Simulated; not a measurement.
Al14SiP16 (cell with a defect)

```
Si Al P
1.0
     3.86169   -6.68864    0.00000
    -7.72337    0.00000    0.00000
     0.00000    0.00000  -12.67926
Si Al P
1 14 16
Direct
  0.66701 0.33402 0.49761
  0.16542 0.33084 0.99866
  0.66671 0.33341 0.00204
  0.17225 0.83136 0.49527
  0.16680 0.83372 0.00094
  0.65911 0.83136 0.49527
  0.66692 0.83372 0.00094
  0.32213 0.16950 0.25364
  0.34068 0.17271 0.74567
  0.84737 0.16950 0.25364
  0.83203 0.17271 0.74567
  0.32220 0.64440 0.25140
  0.33593 0.67186 0.74962
  0.83309 0.66618 0.25294
  0.83385 0.66771 0.74969
  0.16320 0.32639 0.33281
  0.16691 0.33381 0.80951
  0.66458 0.32917 0.31683
  0.66887 0.33774 0.81425
  0.16875 0.82990 0.30956
  0.16796 0.83881 0.81140
  0.66115 0.82990 0.30956
  0.67085 0.83881 0.81140
  0.33394 0.16694 0.06446
  0.34693 0.17805 0.55650
  0.83300 0.16694 0.06446
  0.83112 0.17805 0.55650
  0.33185 0.66370 0.06183
  0.32925 0.65850 0.56443
  0.83307 0.66615 0.06460
  0.83041 0.66082 0.55896
```

Computed with an electronic-structure code, DFT PBEsol, scalar-relativistic, plane waves, PAW.

In a PAW calculation such maps are meaningful between the atoms, not at the nuclei.

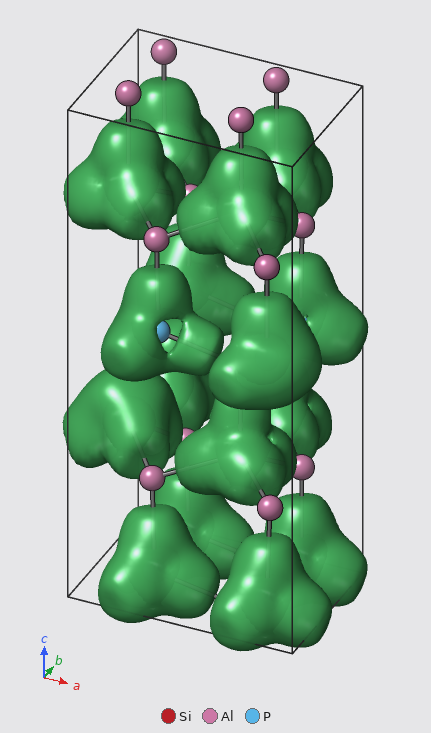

Figure 1. Isosurface of the ELF at 0.7 (green), seen slightly off an axis. Core shells and regions of very low density are left out. Sticks mark near contacts.

Q: Where are the electrons localised?

A: The surface consists of 16 regions on P in which the atom's valence shell and bonds are merged, counted in one cell of 31 atoms. Regions shared between cells count once. Profiles from the grid: Si–P (2.27 Å): the ELF peaks at about 0.90 between the atoms. Al–P (2.34 Å): the ELF peaks at about 0.95 between the atoms.

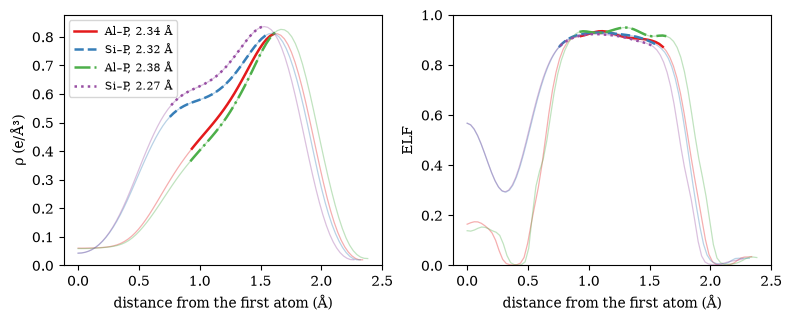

Figure 2. Valence charge density (pseudo) and ELF along straight lines between neighbouring atoms. Thin, pale parts lie inside the atomic spheres.

Q: What can be read from the curves?

A: Al–P (2.34 Å): ρ at the midpoint is about 0.53 e/Å³; the ELF peaks at about 0.95 between the atoms.
Si–P (2.32 Å): ρ at the midpoint is about 0.62 e/Å³; the ELF peaks at about 0.95 between the atoms.
Al–P (2.38 Å): the density is about 0.5 e/Å³ at the midpoint; the ELF peaks at about 0.95 between the atoms.
Si–P (2.27 Å): ρ is about 0.66 e/Å³ halfway; the ELF peaks at about 0.90 between the atoms.

Q: Does the calculation give a band gap?

A: It has no gap at the Fermi level at this level of theory.

Timing: a run of the PBEsol relaxation behind this (31 atoms in its input) took 16 s (wall time) on 4 threads of AMD EPYC 9R45 (Zen 5), with a peak memory of 1.9 GiB. Command: `dft run input.yaml --threads 4 --pin off --max-ram 8192MiB --backend cpu --events-out ev --progress --plain --runs-dir out`. The host was shared, so the time is rough. The program was a development build.
